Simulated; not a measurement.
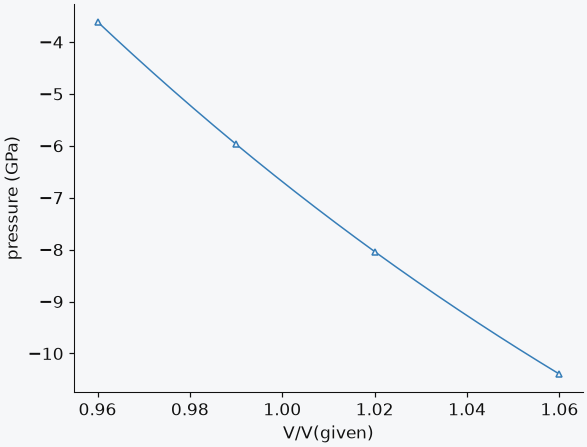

Figure. Pressure against V/V(given) for Zr, space group Im-3m (No. 229).

V(given) is 23.72 Å³/atom.

The pressure falls from −3.612 GPa at V/V(given) 0.96 to −10.399 GPa at 1.06.

Computed with an electronic-structure code: periodic Kohn-Sham DFT of a crystal at fixed atoms, scaled to the stated factor times the given cell; pressure positive in compression. Level: PBEsol.

- method: frozen-core PAW
- relativity: scalar
- k mesh: 14×14×14
- occupations: Fermi–Dirac
- smearing width: 0.08 eV
- wave cutoff: 420 eV
- PAW set: soft_2

Starting cell:
```cif
data_structure
_symmetry_space_group_name_H-M 'P 1'
_symmetry_Int_Tables_number 1
_cell_length_a 3.1350
_cell_length_b 3.1350
_cell_length_c 3.1350
_cell_angle_alpha 109.471
_cell_angle_beta 109.471
_cell_angle_gamma 109.471
_cell_volume 23.72
loop_
_atom_site_label
_atom_site_type_symbol
_atom_site_fract_x
_atom_site_fract_y
_atom_site_fract_z
_atom_site_occupancy
Zr1 Zr 0.00000 0.00000 0.00000 1
```

Note: PAW files made with PBE; the volumes run don't bracket the minimum of the energy, so any equilibrium value is extrapolated.

Run times: 4 timed runs behind this took 2 to 2.1 s of wall time each, on one thread of Intel Xeon Platinum 8488C (Sapphire Rapids). Launch command: `dft run input.yaml --threads 1 --pin off --max-ram 3072MiB --backend cpu --events-out ev --progress --plain --runs-dir out`. The hosts were shared with other jobs. The program was a development build.
